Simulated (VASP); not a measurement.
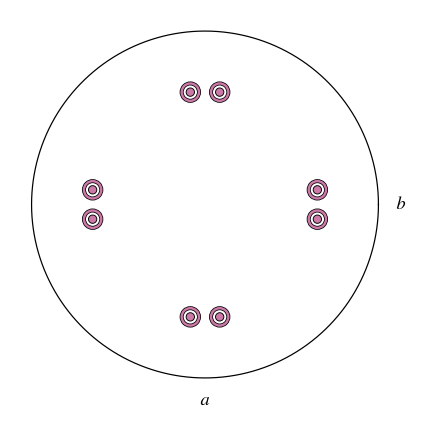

Stereographic projection: filled dots lie in the upper hemisphere, open rings in the lower. The c axis points at the viewer. The poles are all faces of one general form. Computed from the symmetry operations of a computed or model structure of composition BaZrO3.

> Identify the point group and its elements.

4/mmm (D4h), order 16, tetragonal system: one fourfold axis, four twofold axes, five mirror planes, an inversion centre.

> Which physical properties does it allow?

It is centrosymmetric, so neither piezoelectric nor pyroelectric; it is not chiral.

Timing: the PBE single point behind this (10 atoms in its input) needed 6.1 min of wall time on one MPI rank of Intel Xeon Platinum 8488C (Sapphire Rapids). The host was shared with other jobs, which can slow a run.
